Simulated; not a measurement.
# Single-point calculation of Ti₄O₅ (part 1 of 2)

Ti₄O₅ (slab, 27 atoms in the cell), computed with DFT PBE, scalar-relativistic, plane waves, PAW, no spin polarisation.

The structure derives from an entry of the Crystallography Open Database. It belongs to a series of runs on one base structure; here: (0 0 1) slab cut from the bulk. Figures and captions count atoms from 1; the log counts them from 0 in places.

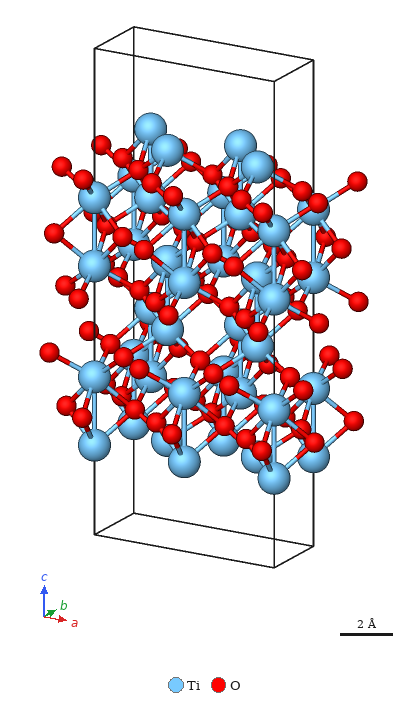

*The input geometry (ball-and-stick view of the 2 × 1 repeat of the cell, with the vacuum cut short, seen slightly off an axis; bonded neighbours outside the cell are drawn too). An atom can appear more than once, as a periodic image.*

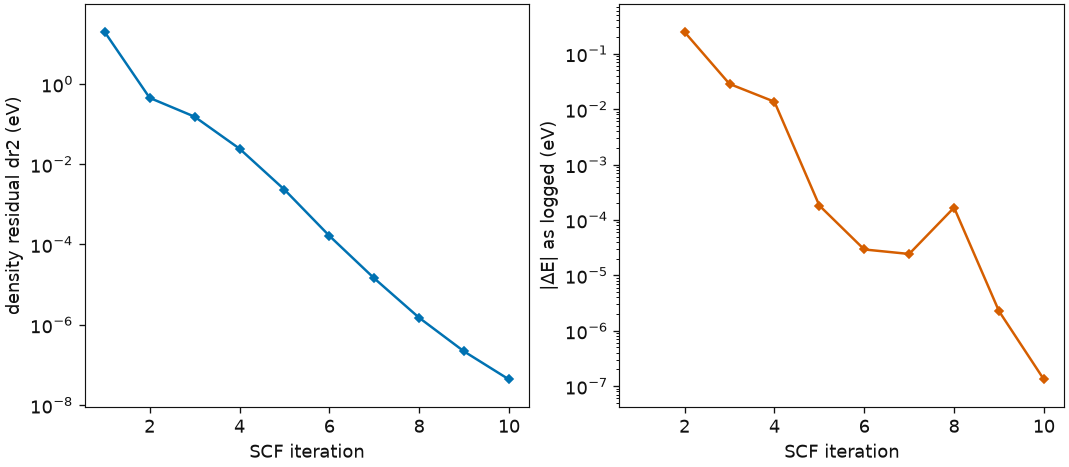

*Convergence of the self-consistent field: density residual dr2 and size of the energy change against the SCF iteration.*

The residual falls at every step.

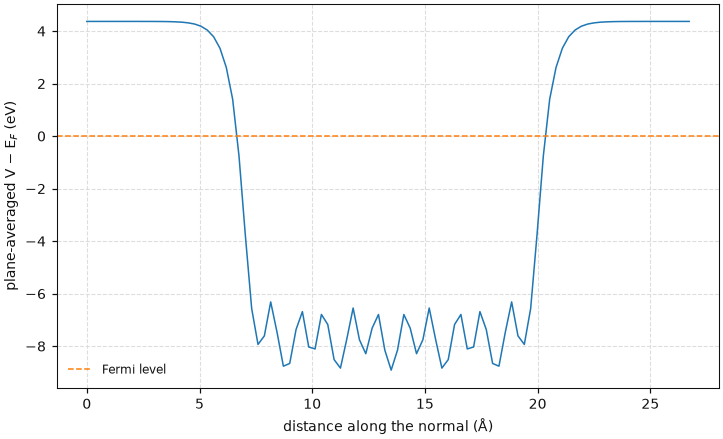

*Plane average of the electrostatic potential energy of an electron across the cell, from the Fermi level.*

The vacuum level lies 4.37 eV above the Fermi level.

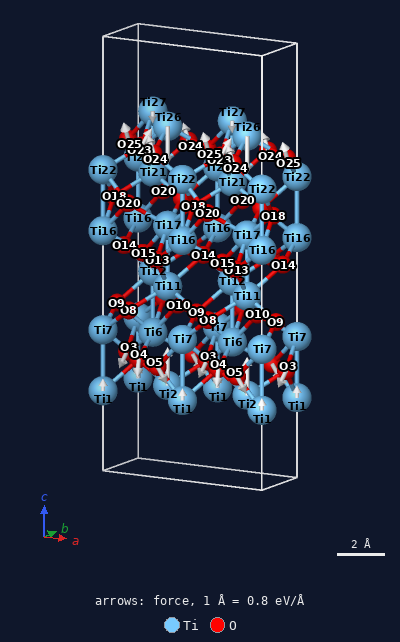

*Forces on the atoms as white arrows (ball-and-stick view of the 2 × 1 repeat of the cell, with the vacuum cut short, seen slightly off an axis; atoms are numbered from 1 in the order of the input); the smallest are left out.*

The largest act on Ti2, Ti26 (1.34 eV/Å); O3, O4, O5, O23, O24, O25 (0.70 eV/Å); Ti1, Ti27 (0.43 eV/Å). The geometry is not a stationary point of this energy.

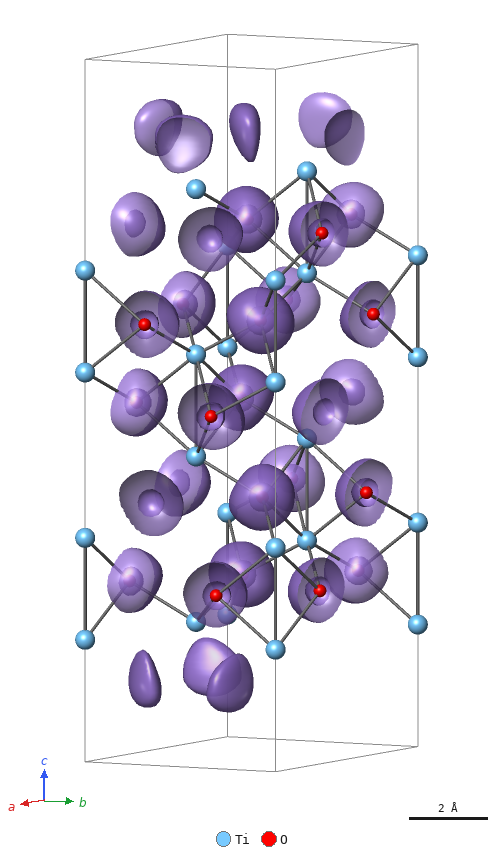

*Isosurface of the electron localisation function at 0.7 (purple), seen at an oblique angle. Only the valence region is drawn (cores and ρ < 0.01 e/Å³ removed). Sticks mark near contacts.*

Profiles from the grid: Ti–O (2.02 Å): the ELF is about 0.15 at the midpoint; no shared pair; the contact is polar. Ti–Ti (2.67 Å): the ELF is about 0.25 at the midpoint; no shared electron pair. The fields are those of the smooth PAW valence density.

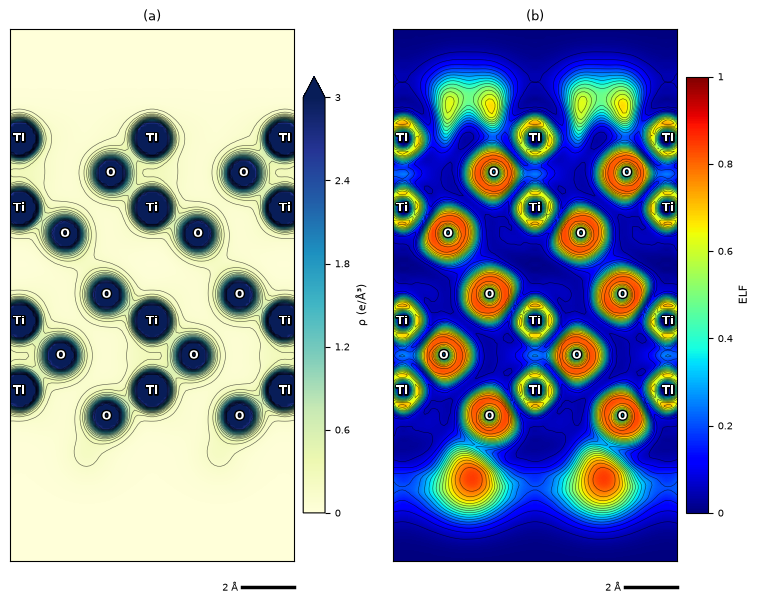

*(a) valence charge density (pseudo); (b) ELF on the (010) plane of the calculation cell, a cut from vacuum to vacuum.*

Atoms in the plane: O and Ti. Ti–O (2.02 Å): the density is about 0.57 e/Å³ at the midpoint; the ELF is about 0.15 at the midpoint (no shared pair; the contact is polar). Ti–Ti (2.67 Å): the density is about 0.28 e/Å³ at the midpoint; the ELF is about 0.25 at the midpoint (no localised pair between them). Ti–O (2.08 Å): ρ is about 0.51 e/Å³ halfway; the ELF is about 0.15 at the midpoint; no shared pair; the contact is polar. The density dies away to nearly zero in the vacuum. The strong features right at Ti lie inside the PAW spheres (semicore, d or f shells) and say nothing about bonding.

These pictures come from the run below.

The input
```yaml
crystal:
  lattice:
    - [5.1005865335, 0.0, 0.0]
    - [-2.5502932667, 4.4172375122, 0.0]
    - [0.0, 0.0, 27.0059130149]
  atoms:
    - { symbol: Ti, position: [0.0, 0.0, 0.2777169576] }
    - { symbol: Ti, position: [0.6666666667, 0.3333333333, 0.2900801668] }
    - { symbol: O, position: [0.0, 0.6877601388, 0.3271188498] }
    - { symbol: O, position: [0.3122398612, 0.3122398612, 0.3271188498] }
    - { symbol: O, position: [0.6877601388, 0.0, 0.3271188498] }
    - { symbol: Ti, position: [0.3333333333, 0.6666666667, 0.3641575327] }
    - { symbol: Ti, position: [0.0, 0.0, 0.3765207419] }
    - { symbol: O, position: [0.3333333333, 0.9789065278, 0.4135594249] }
    - { symbol: O, position: [0.0210934722, 0.3544268055, 0.4135594249] }
    - { symbol: O, position: [0.6455731945, 0.6666666667, 0.4135594249] }
    - { symbol: Ti, position: [0.6666666667, 0.3333333333, 0.4505981078] }
    - { symbol: Ti, position: [0.3333333333, 0.6666666667, 0.4629613171] }
    - { symbol: O, position: [0.6666666667, 0.0210934722, 0.5] }
    - { symbol: O, position: [0.9789065278, 0.6455731945, 0.5] }
    - { symbol: O, position: [0.3544268055, 0.3333333333, 0.5] }
    - { symbol: Ti, position: [0.0, 0.0, 0.5370386829] }
    - { symbol: Ti, position: [0.6666666667, 0.3333333333, 0.5494018922] }
    - { symbol: O, position: [0.0, 0.3122398612, 0.5864405751] }
    - { symbol: O, position: [0.6877601388, 0.6877601388, 0.5864405751] }
    - { symbol: O, position: [0.3122398612, 0.0, 0.5864405751] }
    - { symbol: Ti, position: [0.3333333333, 0.6666666667, 0.6234792581] }
    - { symbol: Ti, position: [0.0, 0.0, 0.6358424673] }
    - { symbol: O, position: [0.3333333333, 0.3544268055, 0.6728811502] }
    - { symbol: O, position: [0.6455731945, 0.9789065278, 0.6728811502] }
    - { symbol: O, position: [0.0210934722, 0.6666666667, 0.6728811502] }
    - { symbol: Ti, position: [0.6666666667, 0.3333333333, 0.7099198332] }
    - { symbol: Ti, position: [0.3333333333, 0.6666666667, 0.7222830424] }
basis:
  ecutwfc: 420
kpoints:
  mp_grid: { grid: [9, 9, 1] }
hamiltonian:
  xc: pbe
scf:
  occupations: { method: gaussian, width: 0.1 }
output:
  forces: true
  stress: true
  eigenvalues: true
  write_density: true
  write_potential: true
  elf: true
  volumetric_format: npy
efield:
  axis: 3
  dipole_correction: true
  ramp_width: 0.04
```

Command:
```bash
dft run input.yaml --threads 4 --pin off --max-ram 10240MiB --backend cpu --events-out ev --progress --plain --runs-dir out
```

Output
```
Engine: dft, x86_64-unknown-linux-gnu
Pseudopotentials: kind: paw
Pseudopotential: Ti, paw, valence charge 12, recommended cutoff 420 eV (normal), Ti.paw
Pseudopotential: O, paw, valence charge 6, recommended cutoff 420 eV (normal), O.paw
Functional definition: PBE
  parameter kappa = 0.804
  parameter beta = 0.06672455060314922
  exchange = pbe_x(kappa = kappa, mu = beta*pi^2/3)
  correlation = pbe_c(beta = beta)
Crystal: 27 atoms, lattice volume = 608.457 Å³
Basis set: ecut = 420 eV, 11989 PW (Γ), exchange–correlation on 72×72×384 points (8 copies of the dense FFT grid, shifted against one another)
Bands: 144, of which v1, the nominal top of the filled ones, is band 117 counted from 1 (116 counted from 0)
Symmetry: 3 space group operations
k-points: 15 of 81 (time reversal used)
Non-local potential: Ti, projectors of the file, l = 0: 3, l = 1: 2, l = 2: 3, l = 3: 1
Non-local potential: O, projectors of the file, l = 0: 2, l = 1: 2, l = 2: 1
PAW form: soft (Blöchl's): semilocal exchange-correlation on the pseudo side does not see the compensation charge
PAW one-centre angular grid: Ti, 590 points (default); XC on 64 Gauss nodes
PAW one-centre angular grid: O, 110 points (default); XC on 64 Gauss nodes
Initial density: superposition of atomic densities (neutral atoms: chi_scale 0, normalization atom), corrected by the library's trained network
Initial wavefunctions: pseudopotential atomic-orbital guess
Functional: x = pbe(κ = 0.804, μ = 0.2195149727645171), c = pbe(β = 0.06672455060314922)
```

The PBE single point behind this (27 atoms in its input) needed 95 s on 4 threads of Intel Xeon at 2.5 GHz (Skylake/Cascade Lake), with a peak memory of 2.4 GiB. The host was shared, and the program was a development build.
